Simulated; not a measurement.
System: I, space group Cmce (No. 64).

Starting cell:
```xyz
4
Lattice="3.6350 -2.3950 0.0000 3.6350 2.3950 0.0000 0.0000 0.0000 9.7934" Properties=species:S:1:pos:R:3 pbc="T T T"
I     3.6350   -0.7152    3.7646
I     3.6350    1.6799    1.1321
I     3.6350    0.7152    6.0288
I     3.6350   -1.6799    8.6613
```

How it was computed, with an electronic-structure code: all-electron LAPW DFT, no spin polarisation; energies at scaled volumes of the given cell, shape and fractions fixed, counted from the fit's minimum, third-order Birch-Murnaghan fit. Level: LDA.

- k mesh: 7×7×3
- occupations: Fermi–Dirac
- smearing width: 0.05 eV
- potentials: all electron LAPW, scalar relativistic
- program settings: basis error eV/atom 0.002

What does the calculation give for the energy and pressure against volume? The volume takes the values 40.07, 40.93, 41.78, 42.63, 43.48, 44.34, 45.19 Å³/atom.

A third-order Birch–Murnaghan fit gives V0 = 41.19 Å³/atom, B0 = 28.1 GPa and B′ = 5.1. The energy is 2.82 meV/atom at volume 40.07 Å³/atom and 28.25 meV/atom at 45.19 Å³/atom; the lowest computed point is at volume 40.93 Å³/atom (0.15 meV/atom), in a single well. The pressure falls from 0.84 GPa at volume 40.07 Å³/atom to −2.06 GPa at 45.19 Å³/atom, and changes sign near 41.21 Å³/atom.

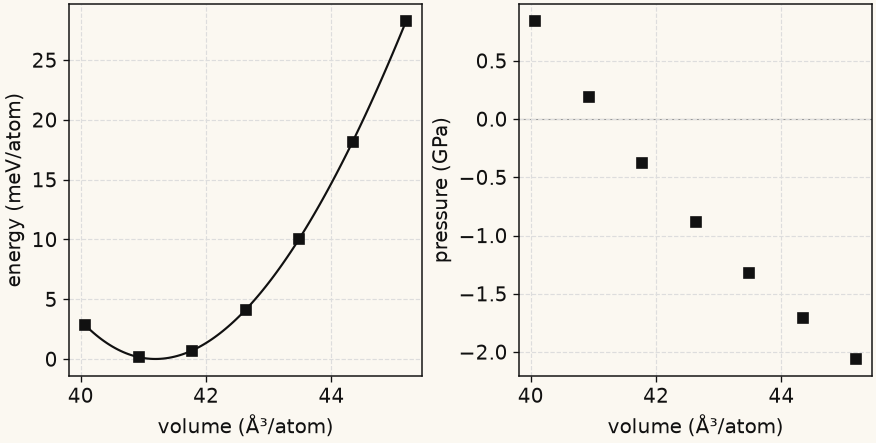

Limits of the calculation: the atomic fractions, and in a volume scan the shape, are frozen while scaling, which makes layered, chain and framework solids too stiff.

Cost: a run of the LDA equation of state behind this (4 atoms in its input) took 2.8 min of wall time on 2 threads of Arm Neoverse V2. The host was shared, so the time is rough. The program was a development build.
